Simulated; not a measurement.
# HfO2: geometry relaxation (part 1 of 2)

System: HfO2 (3 atoms in the cell).
Method: DFT PBE, scalar-relativistic, plane waves, PAW, no spin polarisation.

The structure derives from an entry of the Crystallography Open Database.

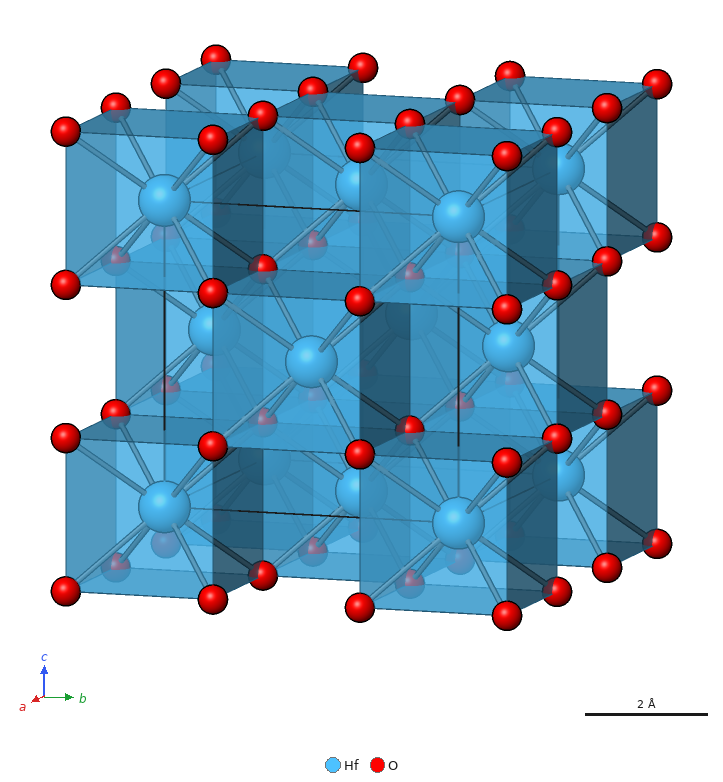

*The structure as given in the input (polyhedral view of the cell 4 times as large as that of the calculation, set on its symmetry axes, seen slightly off an axis; polyhedra are completed across the faces of the cell).*

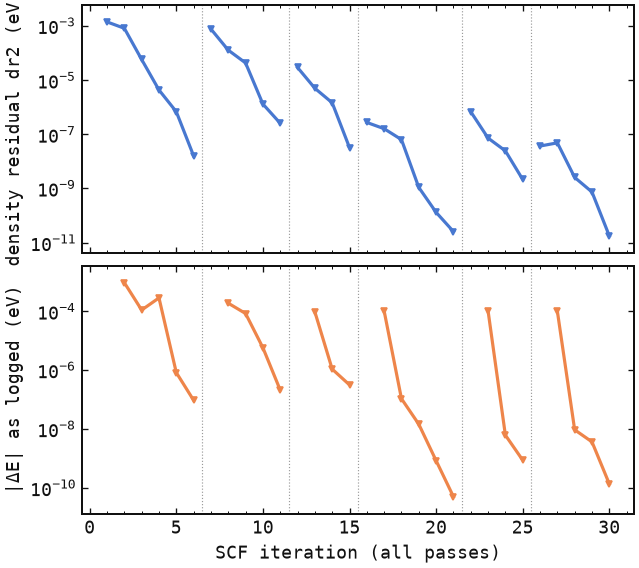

*Convergence of the self-consistent field: density residual dr2 and size of the energy change against the SCF iteration. The dotted lines part the SCF passes of the relaxation: geometry steps, rejected trials and re-solves on a re-selected basis.*

The 6 passes take 4 to 6 iterations each, 30 in all.

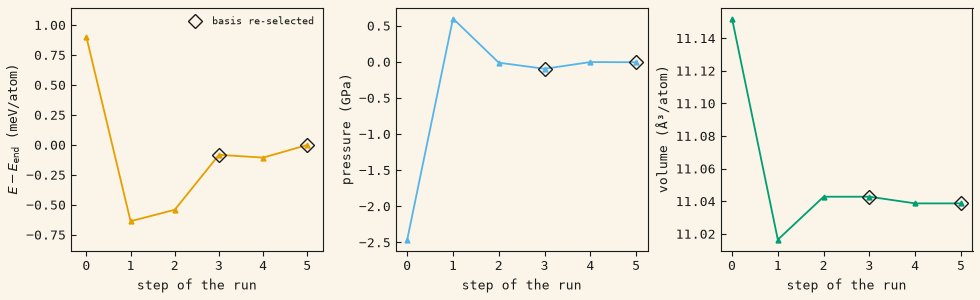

*Progress of the relaxation, step by step (the first geometry is step 0 here and step 1 in the log).*

No atom moves by more than 0.005 Å relative to the cell. The volume changes by −1.0 %, with a = b = c 5.115 → 5.098 Å (−0.3 %). Distances before and after: Hf1–O2 2.215 → 2.207 Å. The space group stays Fm-3m (No. 225). Over 3 geometry steps the energy falls by 1.0 meV per atom. All forces vanish by symmetry, so only the cell relaxes. Pressure: −2.46 GPa at the start and 0.00 GPa at the end. The energy change given includes the shifts at the re-selections in mid-walk, which come without any move. A last SCF at the same geometry on a re-selected plane-wave basis shifts the energy by +0.1 meV per atom. (Atoms are counted from 1 in the order of the input.)

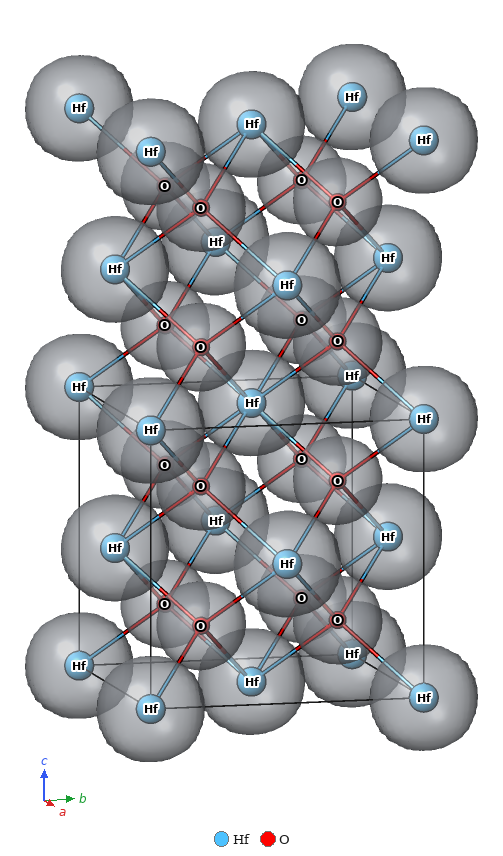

*Isosurface of the valence charge density (pseudo) at 0.8 e/Å³ (grey), seen slightly off an axis. Sticks mark near contacts. The outline is the cell set on symmetry axes.*

At this value the density breaks into separate islands; it holds about 85 % of the electrons treated as valence (semicore included). It is pinched off along the Hf–O (2.21 Å) contacts. On the grid the lowest density along these lines, outside the cores, is 0.53 e/Å³ (Hf–O, 2.21 Å). The fields are those of the smooth PAW valence density.

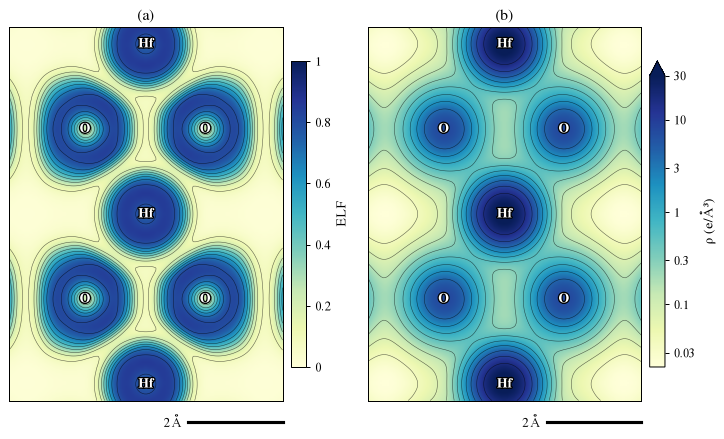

*(a) electron localisation function; (b) valence charge density (pseudo) on the (101) plane of the conventional cell.*

Atoms in the plane: Hf and O. Hf–O (2.21 Å): ρ is about 0.56 e/Å³ halfway; the ELF peaks at about 0.85 in the valence shell of O, 0.6 Å from its nucleus, and drops to about 0.15 between the two atoms. Away from the nuclei the density in this plane falls to 0.02 e/Å³ at its lowest. The strong features right at Hf lie inside the PAW spheres (semicore, d or f shells) and say nothing about bonding.

These pictures come from the run below.

### Input
```yaml
crystal:
  lattice:
    - [0.0, 2.5575, 2.5575]
    - [2.5575, 0.0, 2.5575]
    - [2.5575, 2.5575, 0.0]
  atoms:
    - { symbol: Hf, position: [0.0, 0.0, 0.0] }
    - { symbol: O, position: [0.25, 0.25, 0.25] }
    - { symbol: O, position: [0.75, 0.75, 0.75] }
basis:
  ecutwfc: 420
kpoints:
  mp_grid: { grid: [8, 8, 8] }
hamiltonian:
  xc: pbe
scf:
  occupations: { method: gaussian, width: 0.02 }
output:
  forces: true
  stress: true
  eigenvalues: true
  write_density: true
  write_potential: true
  elf: true
  volumetric_format: npy
relax:
  adjacent_minimum: "off"
  f_tol: 0.005
  max_steps: 80
  cell: { stress_tol: 0.05 }
```

Launched with:
```bash
dft run input.yaml --threads 4 --pin off --max-ram 10240MiB --backend cpu --events-out ev --progress --plain --runs-dir out
```

### Log
```
Engine: dft, x86_64-unknown-linux-gnu
Pseudopotentials: kind: paw
Pseudopotential: Hf, paw, valence charge 26, recommended cutoff 420 eV (normal), Hf.paw
Pseudopotential: O, paw, valence charge 6, recommended cutoff 420 eV (normal), O.paw
Functional definition: PBE
  parameter kappa = 0.804
  parameter beta = 0.06672455060314922
  exchange = pbe_x(kappa = kappa, mu = beta*pi^2/3)
  correlation = pbe_c(beta = beta)
Crystal: 3 atoms, lattice volume = 33.456 Å³
Basis set: ecut = 420 eV, 645 PW (Γ), exchange–correlation on 50×50×50 points (8 copies of the dense FFT grid, shifted against one another)
Bands: 23, of which v1, the nominal top of the filled ones, is band 19 counted from 1 (18 counted from 0)
Symmetry: 48 space group operations
Space group: Fm-3m (ITA 225), of the structure as read, at distance tolerance 3.2e-5 Å
k-points: 29 of 512
Non-local potential: Hf, projectors of the file, l = 0: 3, l = 1: 2, l = 2: 2, l = 3: 3
Non-local potential: O, projectors of the file, l = 0: 2, l = 1: 2, l = 2: 1
PAW form: soft (Blöchl's): semilocal exchange-correlation on the pseudo side does not see the compensation charge
PAW one-centre angular grid: Hf, 590 points (default); XC on 64 Gauss nodes
PAW one-centre angular grid: O, 110 points (default); XC on 64 Gauss nodes
Initial density: superposition of atomic densities (neutral atoms: chi_scale 0, normalization atom), corrected by the library's trained network
Initial wavefunctions: pseudopotential atomic-orbital guess
Functional: x = pbe(κ = 0.804, μ = 0.2195149727645171), c = pbe(β = 0.06672455060314922)
SCF iter   1: F=—  HF=-16861.406326 eV  |F-HF|=—  |Δ(HF+E_count)|=         —  Δρ=2.41e-3  dr2=1.40e-3  ethr=1.77e-3  ⟨swp⟩=4.9  Hψ=2468  notcnv=0
preconditioner: auto → none  [insulator: Δε(μ)=3.739 eV  Ē_g=18.148 eV  σ=0.020 eV  W_gap=1.00  n_scr=14 (ndim 8)  ℏωp=38.5 eV  f_vac=0.066  D(μ)=0.00/eV (n_scr^D=0)  ε∞_Penn≈5.5]
SCF iter   2: F=—  HF=-16861.407250 eV  |F-HF|=—  |Δ(HF+E_count)|=   9.24e-4  Δρ=1.83e-3  dr2=8.14e-4  ethr=3.69e-6  ⟨swp⟩=2.0  Hψ=1498  notcnv=0
SCF iter   3: F=—  HF=-16861.407140 eV  |F-HF|=—  |Δ(HF+E_count)|=   1.09e-4  Δρ=6.76e-4  dr2=5.74e-5  ethr=2.14e-6  ⟨swp⟩=2.0  Hψ=988  notcnv=0
SCF iter   4: F=—  HF=-16861.407421 eV  |F-HF|=—  |Δ(HF+E_count)|=   2.81e-4  Δρ=1.23e-4  dr2=4.30e-6  ethr=1.51e-7  ⟨swp⟩=2.0  Hψ=1234  notcnv=0
SCF iter   5: F=—  HF=-16861.407421 eV  |F-HF|=—  |Δ(HF+E_count)|=   8.22e-7  Δρ=5.54e-5  dr2=6.77e-7  ethr=1.13e-8  ⟨swp⟩=2.1  Hψ=859  notcnv=0
SCF iter   6: F=-16861.407420 eV  HF=-16861.407420 eV  |F-HF|=6.35e-8  |Δ(HF+E_count)|=   9.46e-8  Δρ=9.66e-6  dr2=1.59e-8  ethr=2.63e-10  ⟨swp⟩=6.2  Hψ=4703  notcnv=0
SCF 1 converged in 6 iterations: F = -16861.407420 eV  dr2 = 1.59e-8
  greatest PAW one-centre occupation: 0.999 electrons in one spin orbital (limit 2), on the Hf atom at site 0 (counted from 0), in its partial waves of l = 3
relax step   1: F+E_penalty+E_count = -16861.40742041 eV  Δ(F+E_penalty+E_count) = +0.000e0 eV  max|allowed force component| = 1.927e-18 eV/Å  Δτ_max = 0.0000 Å  P = -2.461 GPa  Ω = 33.456 Å³  (6 SCF iters, dr2 threshold 1.00e-7 eV, accepted)
Crystal: 3 atoms, lattice volume = 33.049 Å³
Initial density: handed on by an earlier stage of this run
Initial wavefunctions: those handed on with the density
iter 1 solved again at ethr=2.50e-6 eV; its pass at ethr=3.10e-3 eV (dr2=9.49e-4 eV) is discarded
SCF iter   1: F=—  HF=-16861.412141 eV  |F-HF|=—  |Δ(HF+E_count)|=         —  Δρ=1.64e-3  dr2=7.63e-4  ethr=2.50e-6  ⟨swp⟩=2.0  Hψ=3503  notcnv=0
preconditioner: auto → none  [insulator: Δε(μ)=3.755 eV  Ē_g=18.220 eV  σ=0.020 eV  W_gap=1.00  n_scr=14 (ndim 8)  ℏωp=38.8 eV  f_vac=0.067  D(μ)=0.00/eV (n_scr^D=0)  ε∞_Penn≈5.5]
SCF iter   2: F=—  HF=-16861.411955 eV  |F-HF|=—  |Δ(HF+E_count)|=   1.86e-4  Δρ=6.31e-4  dr2=1.27e-4  ethr=2.01e-6  ⟨swp⟩=2.0  Hψ=1119  notcnv=0
SCF iter   3: F=—  HF=-16861.412038 eV  |F-HF|=—  |Δ(HF+E_count)|=   8.30e-5  Δρ=3.86e-4  dr2=4.28e-5  ethr=3.33e-7  ⟨swp⟩=2.0  Hψ=1044  notcnv=0
SCF iter   4: F=—  HF=-16861.412032 eV  |F-HF|=—  |Δ(HF+E_count)|=   5.74e-6  Δρ=9.01e-5  dr2=1.30e-6  ethr=1.13e-7  ⟨swp⟩=2.0  Hψ=1102  notcnv=0
SCF iter   5: F=-16861.412033 eV  HF=-16861.412032 eV  |F-HF|=2.32e-7  |Δ(HF+E_count)|=   2.10e-7  Δρ=4.02e-5  dr2=2.54e-7  ethr=7.89e-10  ⟨swp⟩=9.7  Hψ=5627  notcnv=0
SCF 2 converged in 5 iterations: F = -16861.412033 eV  dr2 = 2.54e-7
  Residual-converged pass: ⟨swp⟩=1.0  Hψ=784  notcnv=0  max |occ|·‖R‖ = 7.1e-9 eV (tolerance 1.0e-8 eV)  dr2=2.54e-7  dr2_onsite=1.06e-8  max |Δocc| = 0.0e0
relax step   2: F+E_penalty+E_count = -16861.41203268 eV  Δ(F+E_penalty+E_count) = -4.612e-3 eV  max|allowed force component| = 2.197e-17 eV/Å  Δτ_max = 0.0000 Å  P = +0.601 GPa  Ω = 33.049 Å³  energy of the carried Pulay correction = +2.210e-3 eV  (5 SCF iters, dr2 threshold 3.00e-7 eV, accepted)
Crystal: 3 atoms, lattice volume = 33.128 Å³
iter 1 solved again at ethr=9.58e-8 eV; its pass at ethr=3.10e-3 eV (dr2=3.64e-5 eV) is discarded
SCF iter   1: F=—  HF=-16861.411653 eV  |F-HF|=—  |Δ(HF+E_count)|=         —  Δρ=3.32e-4  dr2=2.91e-5  ethr=9.58e-8  ⟨swp⟩=2.0  Hψ=3429  notcnv=0
preconditioner: auto → none  [insulator: Δε(μ)=3.744 eV  Ē_g=18.200 eV  σ=0.020 eV  W_gap=1.00  n_scr=14 (ndim 8)  ℏωp=38.7 eV  f_vac=0.071  D(μ)=0.00/eV (n_scr^D=0)  ε∞_Penn≈5.5]
SCF iter   2: F=—  HF=-16861.411748 eV  |F-HF|=—  |Δ(HF+E_count)|=   9.44e-5  Δρ=1.18e-4  dr2=4.97e-6  ethr=7.66e-8  ⟨swp⟩=2.0  Hψ=1102  notcnv=0
SCF iter   3: F=—  HF=-16861.411747 eV  |F-HF|=—  |Δ(HF+E_count)|=   1.08e-6  Δρ=7.36e-5  dr2=1.45e-6  ethr=1.31e-8  ⟨swp⟩=2.0  Hψ=1055  notcnv=0
SCF iter   4: F=-16861.411746 eV  HF=-16861.411746 eV  |F-HF|=2.20e-8  |Δ(HF+E_count)|=   3.15e-7  Δρ=1.36e-5  dr2=3.21e-8  ethr=7.89e-10  ⟨swp⟩=6.2  Hψ=4638  notcnv=0
SCF 3 converged in 4 iterations: F = -16861.411746 eV  dr2 = 3.21e-8
relax step   3: F+E_penalty+E_count = -16861.41174641 eV  Δ(F+E_penalty+E_count) = +2.863e-4 eV  max|allowed force component| = 3.084e-18 eV/Å  Δτ_max = 0.0000 Å  P = -0.011 GPa  Ω = 33.128 Å³  energy of the carried Pulay correction = +1.778e-3 eV  (4 SCF iters, dr2 threshold 3.00e-7 eV, accepted)
Initial wavefunctions: pseudopotential atomic-orbital guess (no wavefunctions were taken with the density)
iter 1 solved again at ethr=3.12e-8 eV; its pass at ethr=3.10e-3 eV (dr2=1.19e-5 eV) is discarded
```

A run of the PBE cell relaxation behind this (3 atoms in its input) needed 1.2 s on 4 threads of AMD EPYC 9R45 (Zen 5), with a peak memory of 0.41 GiB. The host was shared, so the time is rough. The program was a development build.
